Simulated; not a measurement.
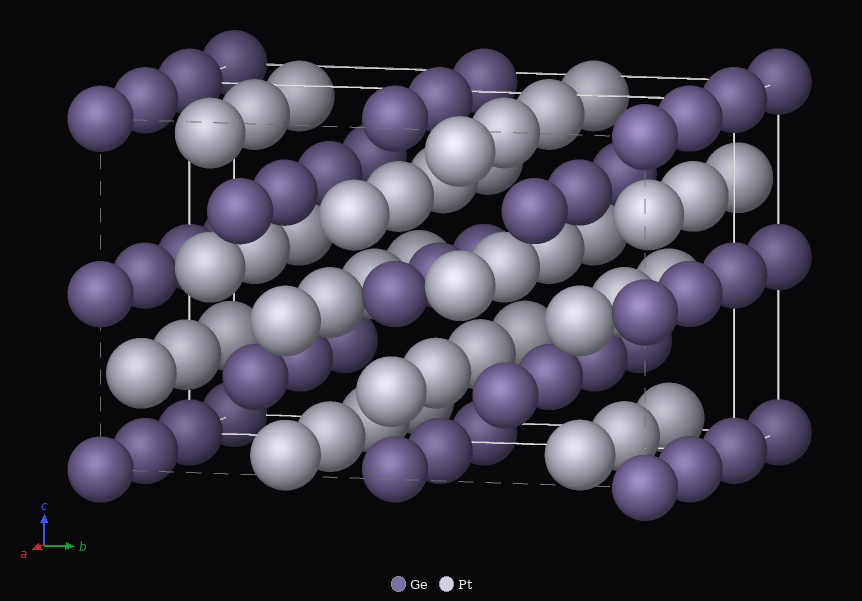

We look at a spheres-only model of the crystal slightly off an axis. Solid lines give the conventional unit cell, repeated here 3×1×1 times.

What structure is drawn here?

The structure is one of Ge₂Pt₃. The symmetry is that of Cmcm (No. 63), on a base-centred orthorhombic lattice. Cell content 8 Ge, 12 Pt; Z = 4. About every Pt there are five Ge. Ge takes two kinds of site: 4a with eight Pt in a distorted cubic arrangement; 4c with seven Pt. Some metal-metal contacts may not be counted.

It derives from a structure listed in the Materials Project. Earlier steps of the study may have refined or changed the cell and positions. An electronic-structure calculation with the program was run on it.

Cost: the PBEsol phonon run behind this took 38 min of wall time on 4 threads of Intel Xeon at 2.5 GHz (Skylake/Cascade Lake), with a peak memory of 7.2 GiB. The host was shared with other jobs. The program was a development build.
